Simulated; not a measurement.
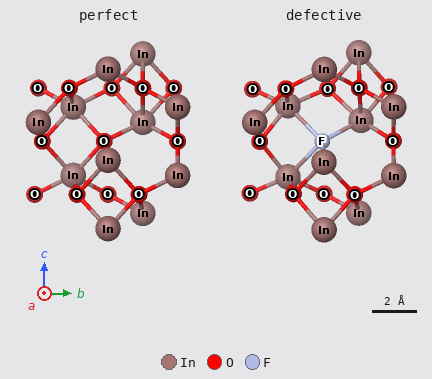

Left: perfect In$_{2}$O$_{3}$. Right: the same region with one point defect, after relaxing the atoms in a supercell of 40 sites. A ball-and-stick model of the atoms within 4.6 Å of one point, in a slice 4.2 Å thick across the line of sight, seen along the a axis.

Theory: DFT PBE, scalar-relativistic, plane waves, PAW. (plane-wave cutoff 420 eV; k-point mesh 2 × 2 × 2; occupations gaussian; smearing width 0.01 eV; mesh shifted by (0.5, 0.5, 0.5); collinear spin) The cell is small and the k-mesh coarse, so the numbers are rough. The axes drawn are those of the host's conventional cell.

Q: Which defect is it?

A: An oxygen atom is replaced by fluorine.

The charge state of the cell is 0.

Q: What does the relaxation do around it?

A: In the host the O atom has 4 In at 2.16 to 2.29 Å; the F atom ends with 4 In at 2.25 to 2.46 Å. Of the host's atoms, an indium atom moves furthest from its site, by 0.15 Å. The F atom itself moves about 0.11 Å from where it was put, the exact value depending on how a shift of the host is counted. Relaxing the atoms from the host's sites lowers the energy by 0.58 eV. At a tolerance of 0.02 Å the relaxed supercell has space group C2.

Wall time of the runs with 40 atoms in the input, where recorded: PBE single point, 4 s on 4 threads of Arm Neoverse V1; PBE relaxation, 2.5 min on 4 threads of Intel Xeon Platinum 8375C (Ice Lake). Each time covers all that its run computed. The machines were shared, so the times are rough. The program was a development build.
